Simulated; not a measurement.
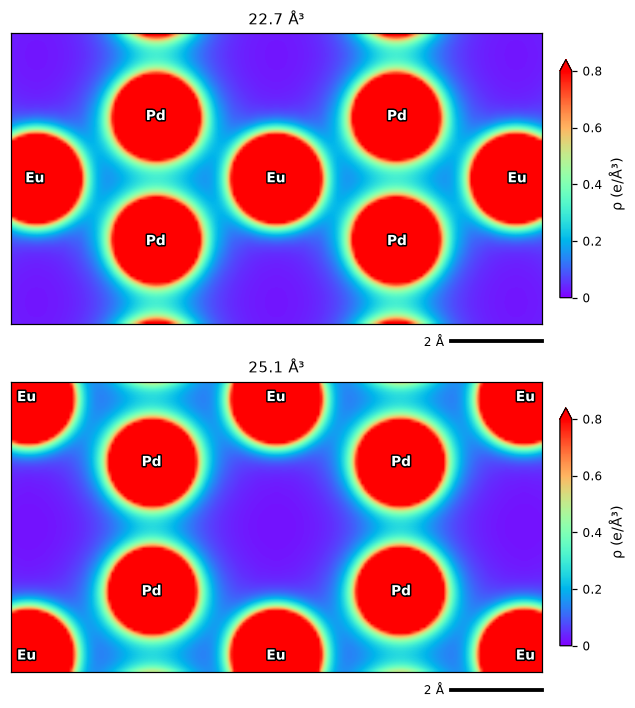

EuPd2. The valence charge density (pseudo) of cells scaled evenly to different volumes (given per atom above each panel), on the (110) plane of each (indices in the axes of the cell below), at one length scale and on one colour scale.

A structure from a database of computed crystals, not necessarily the ambient phase; no Hubbard U on the f states and no spin–orbit coupling; spin-polarised.

All numbers below come from an electronic-structure code, Kohn-Sham DFT of a periodic cell, PBE, built-in PAW.

Core electrons are frozen (PAW), and the valence fields are smoothed inside the atomic spheres.

The largest cell:

```
Eu Pd
1.0
    -2.00633    2.00633    4.68353
     2.00633   -2.00633    4.68353
     2.00633    2.00633   -4.68353
Eu Pd
1 2
Cartesian
  0.0000 0.0000 0.0000
  2.0063 0.0000 2.3418
  0.0000 2.0063 2.3418
```

| volume (Å³/atom) | Pd–Pd contact in the plane (Å) | ρ at its midpoint (e/Å³) | pressure (GPa) | largest moment (μB) | 
| --- | --- | --- | --- | --- |
| 22.72 | 2.743 | 0.309 | 1.8 | 6.63 | 
| 23.69 | 2.782 | ? | ? | ? | 
| 25.14 | 2.837 | 0.261 | −4.4 | 6.68 | 

Estimate the missing row, and compare with the calculation.

Over the known rows ln ρ falls by 1.80 per Å of Pd–Pd distance (the line through the two), which gives 0.288 e/Å³ at 2.782 Å; the calculation gives 0.289 e/Å³. For the pressure, a straight line in volume between the neighbouring rows gives −0.7 GPa; the calculation gives −1.2, lower because pressure rises ever faster on compression. For the largest moment, a straight line in volume between the neighbouring rows gives 6.65 μB; the calculation gives 6.65.

Run times: 3 timed runs behind this (PBE single point; inputs of 3 atoms) took 23 to 27 s of wall time each, on 2 threads of Arm Neoverse V1. Launch command: `dft run input.yaml --threads 2 --pin off --max-ram 5120MiB --backend cpu --events-out ev --progress --plain --runs-dir out`. The hosts were shared, so the times are rough. The program was a development build.
